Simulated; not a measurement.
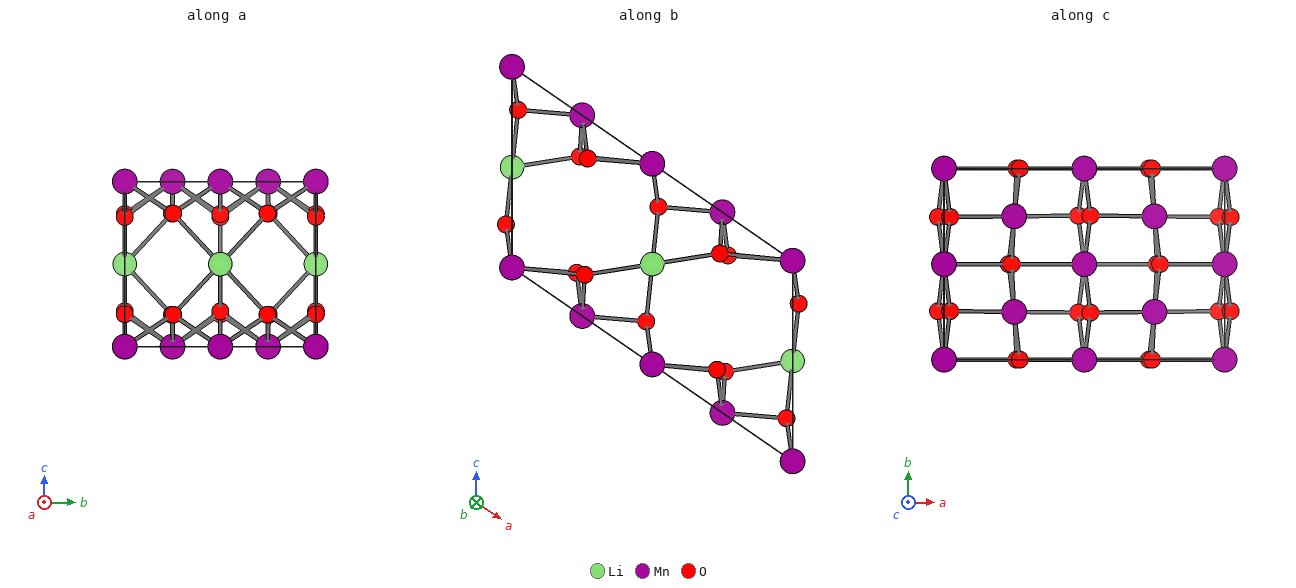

A ball-and-stick rendering, viewed along the a axis, along the b axis and along the c axis. One conventional unit cell is framed, with atoms on its boundary repeated.

Lattice: a = 10.132 Å, b = 5.678 Å, c = 5.962 Å, α = 90.00°, β = 124.64°, γ = 90.00°.

The composition is LiMn4O8.

Identify the Bravais lattice.

Base-centred monoclinic.

What is the topology of the bonding, in broad terms?

With all bonds counted the structure is a three-dimensional framework. Leaving out the bonds to Li, what remains is MnO2 layers parallel to (001).

The cell started as a structure based on an entry of the Materials Project. The geometry was optimised with DFT r2SCAN, scalar-relativistic, plane waves, PAW.

Run time: the r2SCAN cell relaxation behind this (13 atoms in its input) took 4.2 min on 2 threads of Intel Xeon Platinum 8581C (Emerald Rapids), with a peak memory of 1.8 GiB. The host was shared with other jobs. The program was a development build.
